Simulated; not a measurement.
Zr16NO31: several calculations on one system

Part 1: Relaxation

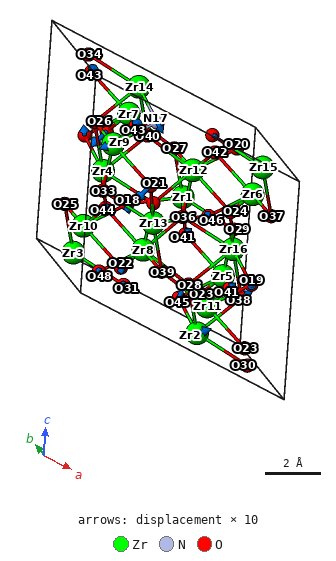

This is a relaxation of a defect cell of composition Zr16NO31. The starting structure is drawn; blue arrows show the displacements, 10 times their true length.

A ball-and-stick model of the cell of the calculation, seen slightly off an axis.

Case: N on a O site (e), charge +0, atoms relaxed at the host's cell.

Level of theory: DFT PBEsol, scalar-relativistic, plane waves, PAW. Set-up: plane-wave cutoff 420 eV; k-point mesh 2 × 2 × 2; occupations gaussian; smearing width 0.01 eV; mesh shifted by (0.5, 0.5, 0.5); collinear spin; atoms relaxed in a fixed cell; force threshold 0.025 eV/Å; at most 45 steps.

**Atoms of which element are displaced furthest, and by how much?**

Oxygen: up to 0.094 Å, against 0.059 Å for zirconium.

**What happened in the run?**

The largest move is that of an O atom, 0.094 Å roughly along [−1 −1 −1]. Largest moves by element: O 0.094 Å, Zr 0.059 Å, N 0.049 Å. The lattice vectors keep their values. Some distances before and after: N–Zr 2.050 → 2.100 Å, Zr–Zr 3.469 → 3.422 Å, N–Zr 2.152 → 2.195 Å, Zr–Zr 3.331 → 3.373 Å. Among the angles between lasting bonds that change: Zr–N–Zr 146.3° → 148.6°. Over 6 geometry steps the energy falls by 0.112 eV per cell of the calculation. The largest force component goes from 0.89 to 0.0031 eV/Å. Cost: 6.6 min on 4 threads of Arm Neoverse V2, with other jobs on the host, peak memory 3 GiB.

Part 2: Relaxation

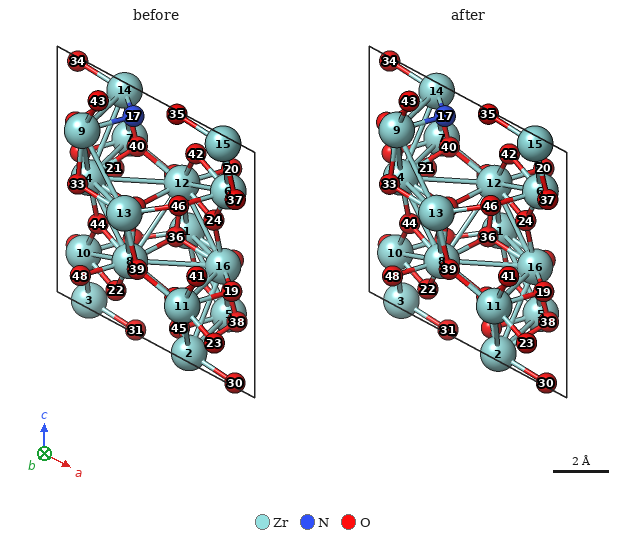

The structure of a defect cell of composition Zr16NO31 (cell charge −1) before (left) and after (right) a relaxation, at one scale.

Style: ball-and-stick. Shown: the cell of the calculation, along the b axis.

Case: N on a O site (e), charge -1, atoms relaxed at the host's cell.

All numbers below come from DFT PBEsol, scalar-relativistic, plane waves, PAW. (plane-wave cutoff 420 eV; k-point mesh 2 × 2 × 2; occupations gaussian; smearing width 0.01 eV; mesh shifted by (0.5, 0.5, 0.5); no spin polarisation; atoms relaxed in a fixed cell; force threshold 0.025 eV/Å; at most 45 steps)

What changed between the two?

Answer. After 4 accepted moves (5 points after the start) the energy has fallen by 0.547 eV per cell of the calculation. Largest force component: 2.4 eV/Å at the start, 0.012 eV/Å at the end. 1 step only repeated the SCF at the same geometry. A Zr atom moves most: 0.11 Å roughly along [−3 −1 −2]. Largest moves by element: Zr 0.11 Å, O 0.09 Å, N 0.04 Å. The cell stays as it was. Some distances before and after: Zr–Zr 3.373 → 3.234 Å, Zr–Zr 3.452 → 3.324 Å, N–Zr 2.195 → 2.091 Å, N–Zr 2.100 → 1.999 Å. Among the angles between lasting bonds that change: Zr–O–Zr 101.8° → 96.0°, Zr–O–Zr 104.9° → 100.0°, Zr–O–Zr 148.0° → 144.2°.

Limits of the set-up: the cell is charged, on a uniform background, and energies carry no finite-size correction.

Part 3: Defect

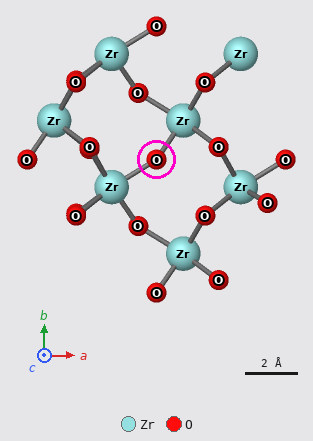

Perfect ZrO$_{2}$. Style: ball-and-stick. Shown: the atoms within 5.4 Å of one point, in a slice 3.4 Å thick across the line of sight, along the c axis.

Level of theory: DFT PBEsol, scalar-relativistic, plane waves, PAW. (plane-wave cutoff 420 eV; k-point mesh 2 × 2 × 2; occupations gaussian; smearing width 0.01 eV; mesh shifted by (0.5, 0.5, 0.5); no spin polarisation) The cell is small and the k-mesh coarse, so the numbers are rough. A uniform background neutralises the charged cell. The axes drawn are those of the host's conventional cell.

An oxygen atom is replaced by nitrogen at the ringed place, in charge state +1. The supercell has 48 sites, and the atoms are relaxed at the host's cell.

Q: How do the neighbours respond?

A: In the host the O atom has 3 Zr at 2.05 to 2.15 Å; the N atom ends with 3 Zr at 2.13 to 2.26 Å. Of the host's atoms, an oxygen atom moves furthest from its site, by 0.12 Å. The N atom itself moves about 0.10 Å from where it was put, the exact value depending on how a shift of the host is counted.

The relaxed defect, seen from the same direction:

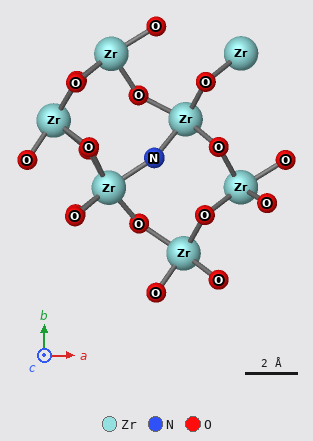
